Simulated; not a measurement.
**SiO$_{2}$: 8 runs along one coordinate**

System: SiO$_{2}$ (6 atoms in the cell).
Method: DFT PBE, scalar-relativistic, plane waves, PAW, no spin polarisation.

The 8 runs differ only in the geometry, by a shift of atoms along one path in a fixed cell. The shift s is measured from run 5: O3 moves along the Cartesian direction (0.00, −1.00, 0.00), and O4, O5 and O6 with it in fixed proportion. The structure derives from an entry of the Crystallography Open Database.

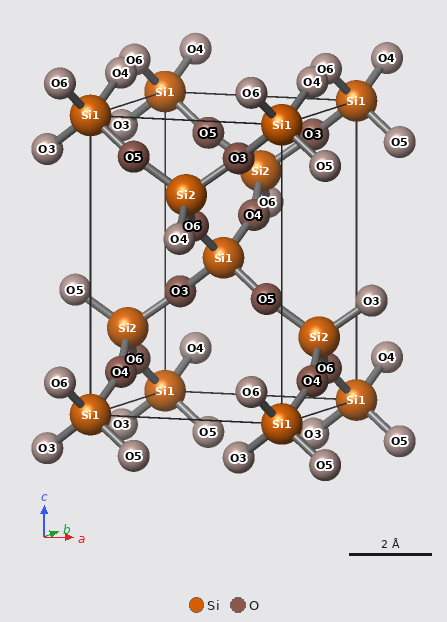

Figure 1. The structure of run 5 (ball-and-stick view of the cell 2 times as large as that of the calculation, set on its symmetry axes, seen slightly off an axis; neighbours outside the cell are drawn fainter; atoms are numbered from 1 in the order of the input). An atom can appear more than once, as a periodic image.

**Input of run 5**
```yaml
crystal:
  lattice:
    - [-2.5133692696, 2.5133692696, 3.6893906705]
    - [2.5133692696, -2.5133692696, 3.6893906705]
    - [2.5133692696, 2.5133692696, -3.6893906705]
  atoms:
    - { symbol: Si, position: [0.0, 0.0, 0.0] }
    - { symbol: Si, position: [0.75, 0.25, 0.5] }
    - { symbol: O, position: [0.9371708381, 0.625, 0.8121708381] }
    - { symbol: O, position: [0.375, 0.1871708381, 0.3121708381] }
    - { symbol: O, position: [0.8128291619, 0.125, 0.1878291619] }
    - { symbol: O, position: [0.875, 0.0628291619, 0.6878291619] }
basis:
  ecutwfc: 420
kpoints:
  mp_grid: { grid: [6, 6, 6] }
hamiltonian:
  xc: pbe
scf:
  occupations: { method: gaussian, width: 0.05 }
output:
  forces: true
  stress: true
  eigenvalues: true
```

Command:
```bash
dft run input.yaml --threads 2 --pin off --max-ram 5120MiB --backend cpu --events-out ev --progress --plain --runs-dir out
```

Run 3 differs from it as follows:
```diff
-    - { symbol: O, position: [0.9371708381, 0.625, 0.8121708381] }
-    - { symbol: O, position: [0.375, 0.1871708381, 0.3121708381] }
-    - { symbol: O, position: [0.8128291619, 0.125, 0.1878291619] }
-    - { symbol: O, position: [0.875, 0.0628291619, 0.6878291619] }
+    - { symbol: O, position: [0.9819314713, 0.625, 0.8569314713] }
+    - { symbol: O, position: [0.375, 0.2319314713, 0.3569314713] }
+    - { symbol: O, position: [0.7680685287, 0.125, 0.1430685287] }
+    - { symbol: O, position: [0.875, 0.0180685287, 0.6430685287] }
```

**Results, with one run withheld**

| run | shift s of O3 (Å) | free energy per atom, from the lowest run given (meV) | pressure (GPa) | gap on the mesh (eV) | force along the path (eV/Å) |
| --- | --- | --- | --- | --- | --- |
| 1 | −0.4500 | 201.14 | −19.48 | 4.73 | 9.059 |
| 2 | −0.3000 | 38.42 | −10.17 | 5.40 | 4.035 |
| 3 | −0.2250 | ? | ? | ? | ? |
| 4 | −0.0750 | 0.00 | 4.95 | 5.79 | −1.334 |
| 5 | 0.0000 | 22.11 | 9.48 | 5.79 | −2.107 |
| 6 | 0.0750 | 50.23 | 13.36 | 5.75 | −2.297 |
| 7 | 0.1125 | 64.31 | 14.99 | 5.72 | −2.186 |
| 8 | 0.1500 | 77.31 | 16.38 | 5.69 | −1.953 |

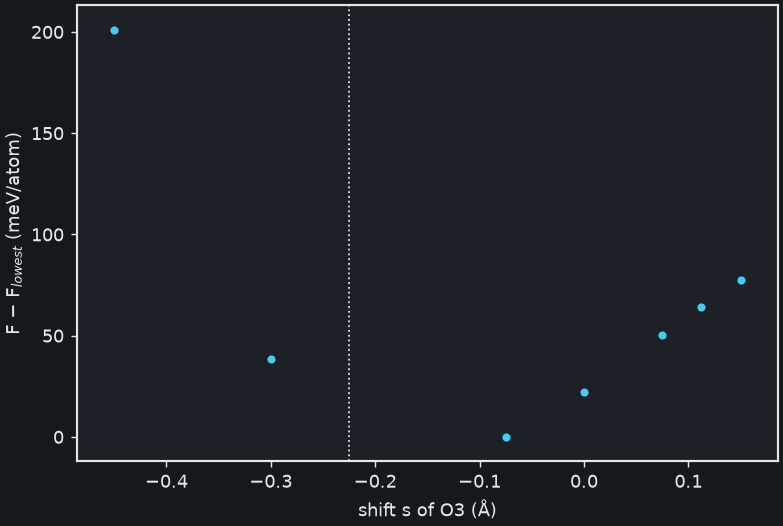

Figure 2. Free energy per atom of the runs given; the dotted line marks run 3.

Fit the runs given and predict run 3.

A cubic polynomial in the coordinate, fitted to the 7 runs given, misses them by at most 1.20 meV per atom. With x = s + 0.0696, it reads F = 2.3339 + 215.18 x + 1084.9 x² − 2249.8 x³ (meV per atom). At run 3 it gives 3.54 meV per atom, and the run itself gives 2.10. The slope of the fit gives a force −dF/ds of 1.710 eV/Å along the path (summed over the atoms that move), and the printed forces give 1.829 eV/Å. The fit has its minimum at s = −0.1491 Å. The fit misses that run by 1.44 meV per atom. The gap on the mesh lies between 4.73 eV (run 1) and 5.79 eV (run 4); run 3 has 5.60 eV. These are gaps of this functional on this mesh, which can miss the band edges; they aren't the measured gap.

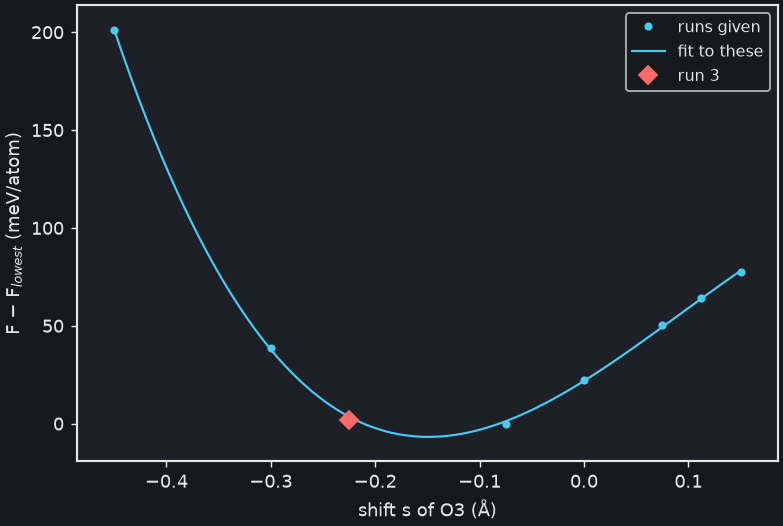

Figure 3. The fit and the withheld run.

**Output, shortened to warnings, some set-up lines, iterations and results (run 3)**
```
Basis set: ecut = 420 eV, 1849 PW (Γ), exchange–correlation on 72×72×72 points (8 copies of the dense FFT grid, shifted against one another)
Symmetry: 8 space group operations
k-points: 30 of 216 (time reversal used)
Initial density: superposition of atomic densities (neutral atoms: chi_scale 0, normalization atom), corrected by the library's trained network
[...]
SCF iter   1: F=—  HF=-3548.140747 eV  |F-HF|=—  |Δ(HF+E_count)|=         —  Δρ=9.93e-4  dr2=2.46e-4  ethr=1.77e-3  ⟨swp⟩=6.7  Hψ=3862  notcnv=0
SCF iter   2: F=—  HF=-3548.143065 eV  |F-HF|=—  |Δ(HF+E_count)|=   2.32e-3  Δρ=4.80e-4  dr2=6.50e-5  ethr=7.69e-7  ⟨swp⟩=3.0  Hψ=1607  notcnv=0  defer=10
SCF iter   3: F=—  HF=-3548.143542 eV  |F-HF|=—  |Δ(HF+E_count)|=   4.77e-4  Δρ=1.75e-4  dr2=1.52e-5  ethr=2.03e-7  ⟨swp⟩=2.0  Hψ=1089  notcnv=0  defer=1
SCF iter   4: F=—  HF=-3548.143570 eV  |F-HF|=—  |Δ(HF+E_count)|=   2.76e-5  Δρ=6.72e-5  dr2=2.43e-6  ethr=4.74e-8  ⟨swp⟩=2.0  Hψ=1067  notcnv=0  defer=1
SCF iter   5: F=—  HF=-3548.143570 eV  |F-HF|=—  |Δ(HF+E_count)|=   3.75e-7  Δρ=2.33e-5  dr2=2.24e-7  ethr=7.59e-9  ⟨swp⟩=2.0  Hψ=969  notcnv=0  defer=1
SCF iter   6: F=-3548.143571 eV  HF=-3548.143571 eV  |F-HF|=2.66e-9  |Δ(HF+E_count)|=   8.67e-9  Δρ=2.58e-6  dr2=2.04e-9  ethr=3.13e-10  ⟨swp⟩=8.3  Hψ=3023  notcnv=0
SCF 1 converged in 6 iterations: F = -3548.143571 eV  dr2 = 2.04e-9
SCF converged after 6 iterations
Free energy (F): -3548.143571 eV
Harris-Foulkes:  -3548.143571 eV  (|F-HF|=2.66e-9)
Internal energy: -3548.143571 eV  (E = F + TS)
E sigma→0 (E₀):  -3548.143571 eV
Fermi energy:    3.249187 eV
--- Per-component energies (eV) ---
  E_band       = -193.023992
  E_kinetic    = 797.792405
  E_local      = -2318.194899  (includes V_loc(G=0)·N_el)
  E_nonlocal   = 238.363006
  E_hartree    = 856.263429
  E_xc         = -406.670348
  E_vxc        = -471.764173  (∫ρ·V_xc dr)
  E_paw        = -1661.173434  (= ΣΔE_a)
  E_vpaw       = -151.756659  (= ΣTr[D̂ρ^β])
  E_aug_tail   = 0.010221  (compensation charges beyond the density's cutoff)
  E_ewald      = -1054.533950
  E_smearing   = -0.000000  (= −TS)
  E_closure    = -0.000000  (closes the sum)
  Σ components = -3548.143571   (vs F -3548.143571, Δ=0.00e0)
--- Forces (eV/Å), atoms counted from 1 ---
  atom   1  Si     0.00000000    -0.00000000     0.00000000
  atom   2  Si     0.00000000     0.00000000     0.00000000
  atom   3  O     -0.00000000    -0.45720163     0.00000000
  atom   4  O     -0.45720163     0.00000000     0.00000000
  atom   5  O     -0.00000000     0.45720163     0.00000000
  atom   6  O      0.45720163     0.00000000     0.00000000
  max |Σ_I F_I| component: 5.55e-17 eV/Å
--- Stress (GPa, compression-positive) ---
       -5.398008       0.000000       0.000000
       -0.000000      -5.398008       0.000000
        0.000000       0.000000      -4.505180
  P = ⅓ Tr σ = -5.1004 GPa (-51.004 kbar)
```

Timing: 8 timed runs behind this (PBE single point; inputs of 6 atoms) took 2.5 to 2.7 s of wall time each (median 2.6 s), on 2 threads of Arm Neoverse V2. The hosts were shared, so the times are rough. The program was a development build.
